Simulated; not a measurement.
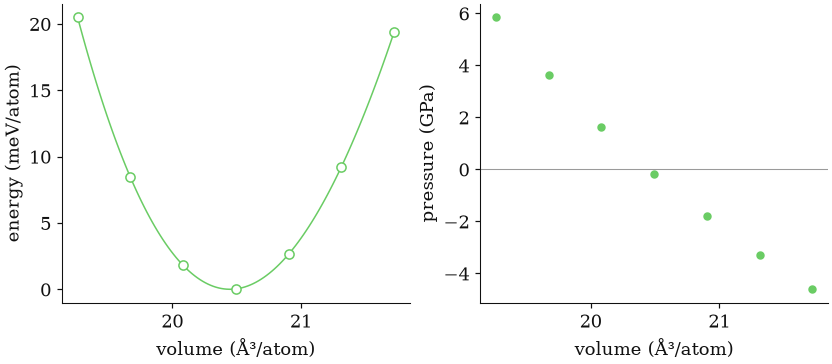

Plotted: energy and pressure against volume for AlP, space group P6_3mc (No. 186).

Starting cell:
```cif
data_structure
_symmetry_space_group_name_H-M 'P 1'
_symmetry_Int_Tables_number 1
_cell_length_a 3.8635
_cell_length_b 3.8635
_cell_length_c 6.3414
_cell_angle_alpha 90.000
_cell_angle_beta 90.000
_cell_angle_gamma 120.000
_cell_volume 81.97
loop_
_atom_site_label
_atom_site_type_symbol
_atom_site_fract_x
_atom_site_fract_y
_atom_site_fract_z
_atom_site_occupancy
P1 P 0.66667 0.33333 0.87493 1
P2 P 0.33333 0.66667 0.37493 1
Al1 Al 0.66667 0.33333 0.50007 1
Al2 Al 0.33333 0.66667 0.00007 1
```

How it was computed, with an electronic-structure code: all-electron LAPW DFT, no spin polarisation; energies at scaled volumes of the given cell, shape and fractions fixed, counted from the fit's minimum, third-order Birch-Murnaghan fit. Level: PBEsol.

k mesh 8×8×4; occupations Fermi–Dirac; smearing width 0.05 eV; potentials all electron LAPW, scalar relativistic; program settings basis error eV/atom 0.002.

How stiff is the solid, and where is its volume at rest?

A third-order Birch–Murnaghan fit gives V0 = 20.45 Å³/atom, B0 = 86.5 GPa and B′ = 4.1.

Read off the course of the pressure.

It falls from 5.85 GPa at volume 19.26 Å³/atom to −4.61 GPa at 21.72 Å³/atom, and changes sign near 20.45 Å³/atom.

Keep in mind: the atomic fractions, and in a volume scan the shape, are frozen while scaling, which makes layered, chain and framework solids too stiff.

A run of the PBEsol equation of state behind this (4 atoms in its input) took 6.5 min of wall time on 2 threads of Intel Xeon at 2.5 GHz (Skylake/Cascade Lake). The host was shared with other jobs. The program was a development build.
